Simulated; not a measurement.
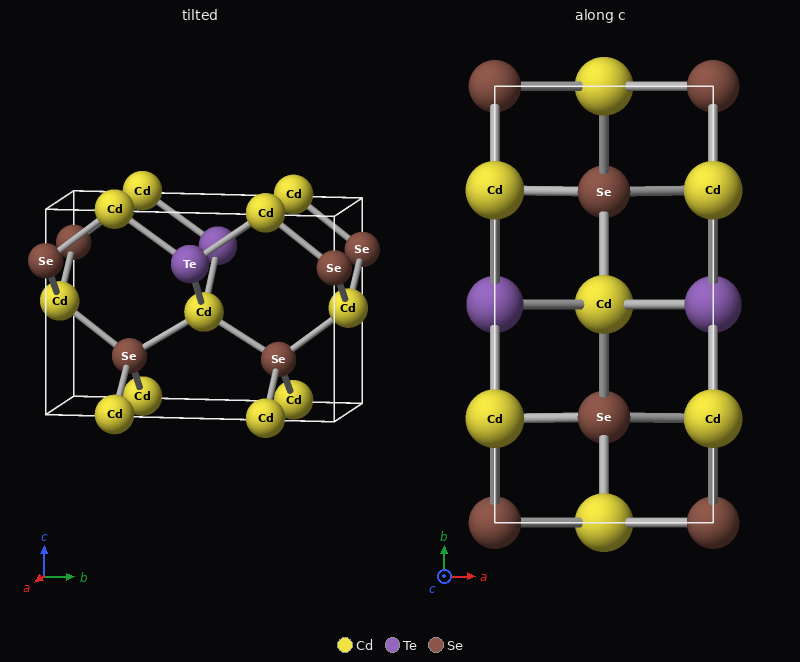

Shown here is a ball-and-stick view of the crystal, taken slightly off an axis and along the c axis. The edges of the conventional unit cell are marked.

Cd₄TeSe₃, space group Pmm2 (No. 25), a = 4.417 Å, b = 8.833 Å, c = 6.222 Å, α = 90.00°, β = 90.00°, γ = 90.00°. The structure comes from a structure listed in the Materials Project. Earlier steps of the study, as a rule a relaxation of our own, may have changed the cell and positions, so they can lie some per cent off the listed ones. The program was used for an electronic-structure calculation on it.

This one geometry was computed with an electronic-structure code (DFT, plane waves, PAW) at five levels of theory: PBE with spin-orbit coupling, HSE06, r2SCAN, PBE and PBE0. It was relaxed beforehand with r2SCAN.

Q: How does the band gap change with the level of theory?

A: PBE with spin-orbit coupling: a gap of 0.26 eV, direct; PBE: a gap of 0.38 eV, direct; r2SCAN: a gap of 0.85 eV, direct; HSE06: a gap of 1.26 eV, direct; PBE0: a gap of 1.88 eV, direct.

Q: Collect the results in a table.

A:
| level | cutoff (eV) | k-mesh of the run's cell | gap (eV) | pressure (GPa) |
| --- | --- | --- | --- | --- |
| PBE with spin-orbit coupling | 420 | 6×4×4 | 0.26 | 1.3 |
| HSE06 | 420 | 4×2×2 | 1.26 | 0.2 |
| r2SCAN | 500 | 6×4×4 | 0.85 | 0.0 |
| PBE | 420 | 6×4×4 | 0.38 | 1.3 |
| PBE0 | 420 | 4×2×2 | 1.88 | 0.1 |

Gaps are taken on the k-mesh, the band path or extra points of each run.

Cost: 5 timed runs behind this (inputs of 8 atoms) took 26 s to 2.4 min of wall time each (median 1.9 min), on 4 threads of Intel Xeon 6975P-C (Granite Rapids). Among them: r2SCAN single point, 26 s; PBE band structure, 28 s; PBE0 single point, 2.4 min; HSE06 single point, 2.4 min. Each time covers all that its run computed. The hosts were shared with other jobs. The program was a development build.
